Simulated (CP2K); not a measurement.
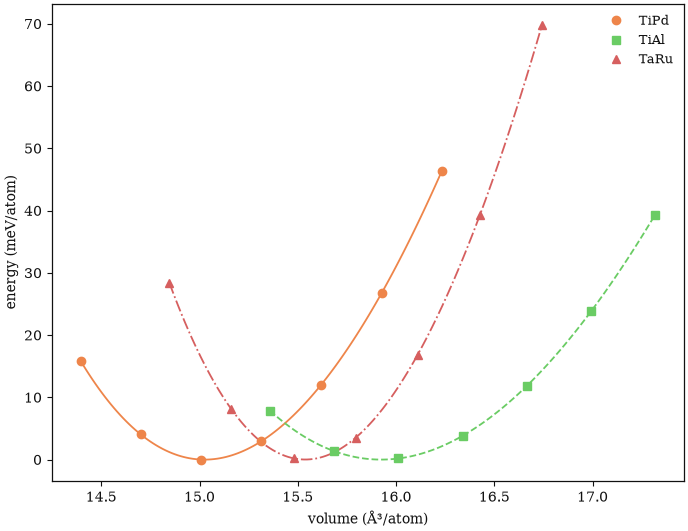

The figure shows the energy against volume, with one curve for each compound, for TaRu, TiAl and TiPd (all in space group P4/mmm (No. 123)).

Calculation (CP2K 2026.2): DFT in Gaussian orbitals with a plane-wave density, no spin polarisation; energies at scaled volumes of the given cell, shape and fractions fixed, counted from the fit's minimum, third-order Birch-Murnaghan fit. Level: PBEsol.

- occupations: Fermi–Dirac
- smearing width: 0.05 eV
- potentials: GTH PBE with UZH TZVP basis

Settings that differ: TiPd: density cutoff 6800 eV, k mesh 9×9×7; TiAl: density cutoff 6120 eV, k mesh 9×9×7; TaRu: density cutoff 6120 eV, k mesh 9×9×8.

Tabulate the plotted points.

TiPd:
```
volume (Å³/atom)  energy (meV/atom)
           14.39              15.91
           14.70               4.06
           15.01               0.01
           15.31               2.92
           15.62              12.04
           15.93              26.69
           16.23              46.28
```

TiAl:
```
volume (Å³/atom)  energy (meV/atom)
           15.36               7.88
           15.68               1.35
           16.01               0.19
           16.34               3.81
           16.67              11.83
           16.99              23.81
           17.32              39.36
```

TaRu:
```
volume (Å³/atom)  energy (meV/atom)
           14.85              28.37
           15.16               8.06
           15.48               0.20
           15.79               3.50
           16.11              16.86
           16.43              39.26
           16.74              69.76
```

Note: the atomic fractions, and in a volume scan the shape, are frozen while scaling, which makes layered, chain and framework solids too stiff.

Run times: 3 timed runs behind this (PBEsol equation of state; inputs of 2 atoms) took 5.3 to 12 min of wall time each, on one thread of Arm Neoverse V2. The hosts were shared, so the times are rough.
